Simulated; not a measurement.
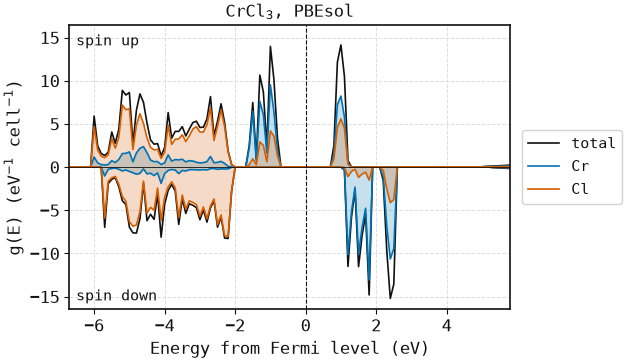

Density of states. Energies are counted from the Fermi level. The partial curves are projected on Löwdin-orthogonalised atomic shells. Spin-down states are drawn negative.

Structure: CrCl$_{3}$, space group R-3, 8 atoms in the primitive cell; a = 5.996 Å, c = 17.885 Å (hexagonal axes).

Method: PBEsol, built-in PAW, collinear spin, ferromagnetic start, no spin-orbit coupling, 6×6×6 k mesh in the self-consistent step, 420 eV cutoff, Fermi-Dirac smearing of 0.05 eV.

Q: Is there a gap at the Fermi level, and how wide?

A: There is a gap; over the k points computed it is 1.57 eV.

Q: Is the cell magnetic? Give the net moment.

A: The two spin channels differ: the cell has a net moment of 6.0 μB, with spin up in the majority.

Q: Which states form the band edges?

A: By projected weight, the top eV of the valence band is Cr (72 %) and Cl (28 %); the bottom eV of the conduction band is Cr (78 %) and Cl (22 %).

The density of states comes from the program's own step for it, whose mesh and broadening can differ from those of the self-consistent step. The run ends ferromagnetic, with 6.00 μB a cell. The magnetic state is the one that this start led to; another may lie lower. The PAW data sets were made with another functional. LDA, GGA and most meta-GGA functionals understate gaps. The cell is a database's computed one.

Cost: the run behind this (8 atoms in its input) took 52 s (wall time) on 4 threads of Arm Neoverse V2, with a peak memory of 1.3 GiB. Command: `dft run input.yaml --threads 4 --pin off --max-ram 11264MiB --backend cpu --events-out ev --progress --plain --runs-dir out`. The host was shared, so the time is rough. The program was a development build.
